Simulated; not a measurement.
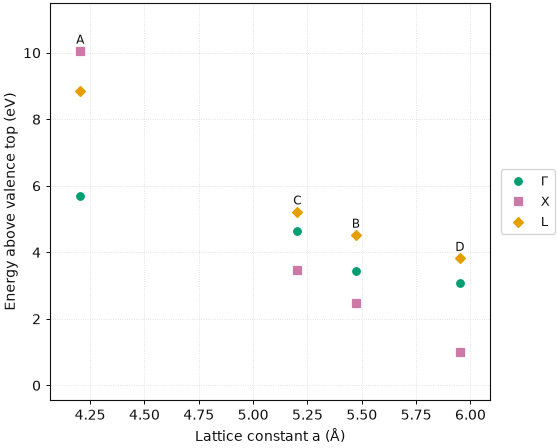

Lowest conduction level at each named k point, counted from the valence-band top at Γ, for four rocksalt crystals against the lattice constant, each in a cell relaxed with r2SCAN. All by the program with r2SCAN, without spin-orbit coupling, no moments; potentials: built-in PAW set.

Which letter is which compound? They are MgTe, MgO, MgS and MgSe.

A is MgO; B is MgSe; C is MgS; D is MgTe.

How does the value at Γ change from O to Te?

MgO 5.68, MgS 4.64, MgSe 3.44 and MgTe 3.07 eV: it falls at each step to the heavier element.

With the valence top at Γ, which of these have their lowest conduction level there too?

MgO (direct among these points); MgS has it at X, MgSe has it at X and MgTe has it at X.

```
compound  a (Å)    k mesh  Γ (eV)  X (eV)  L (eV)
     MgO  4.204  10×10×10    5.68   10.05    8.86
     MgS  5.203     8×8×8    4.64    3.46    5.21
    MgSe  5.473     8×8×8    3.44    2.48    4.52
    MgTe  5.951     8×8×8    3.07    1.00    3.82
```

The PAW data sets were made with another functional. LDA, GGA and most meta-GGA functionals understate gaps. Spin-orbit coupling is left out, which matters for Te and Se. The usual form of MgTe is wurtzite or NiAs-type.

Cost: 4 timed runs behind this (r2SCAN single point; inputs of 2 atoms) needed 0.86 to 4.9 s of wall time each, on 2 to 4 threads of Arm Neoverse N1 or Arm Neoverse V1 (where recorded). Launch command of the longest: `dft run input.yaml --threads 2 --pin off --max-ram 2211MiB --backend cpu --events-out ev --progress --plain --runs-dir out`. Some hosts were shared with other jobs. The program was a development build.
